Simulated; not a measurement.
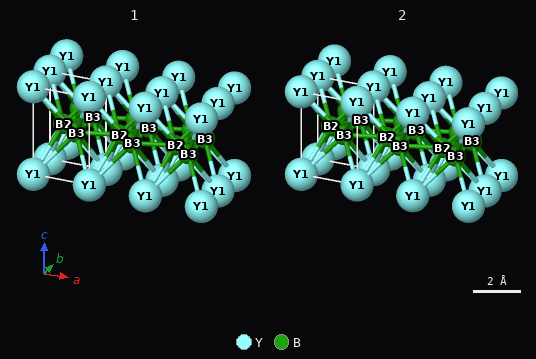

Two geometries of a crystal of YB$_{2}$ (a generated structure, set up in P6/mmm) (coarse preliminary run), drawn at one scale. One is the start of a relaxation, the other its converged end. The picture is a ball-and-stick view of the cell of the calculation, repeated 3 × 2 × 1 with one cell outlined, seen slightly off an axis.

Level of theory: DFT PBEsol, scalar-relativistic, plane waves, PAW. Settings: plane-wave cutoff 420 eV; k-point mesh 6 × 6 × 6; occupations gaussian; smearing width 0.1 eV; no spin polarisation; cell and atoms relaxed; force threshold 0.05 eV/Å; at most 60 steps.

> Which one is relaxed?

Structure 1 is the relaxed one. Case: Sc → Y on all its sites, cell and atoms relaxed. The atoms keep their places relative to the cell (all moves are under 0.005 Å). Cell: a = b 3.247 → 3.263 Å (+0.5 %), c 3.618 → 3.839 Å (+6.1 %). Volume +7.2 %. Some distances before and after: Y1–B2 2.605 → 2.689 Å, Y1–Y1 3.247 → 3.263 Å, B2–B3 1.874 → 1.884 Å. The space group stays P6/mmm (No. 191). The energy falls by 52.8 meV per atom in 3 accepted moves (4 points after the start). All forces vanish by symmetry, so only the cell relaxes. The pressure goes from 14.18 to 0.17 GPa. At 1 point the geometry stayed and the basis and grid were re-selected for the new cell (energy shift of 1.0 meV per atom at most each time).

Run time: the PBEsol cell relaxation behind this (3 atoms in its input) took 4.8 s on one thread of Arm Neoverse V1, with a peak memory of 0.27 GiB. Command: `dft run input.yaml --threads 1 --pin off --max-ram 2560MiB --backend cpu --events-out ev --progress --plain --runs-dir out`. The host was shared, so the time is rough. The program was a development build.
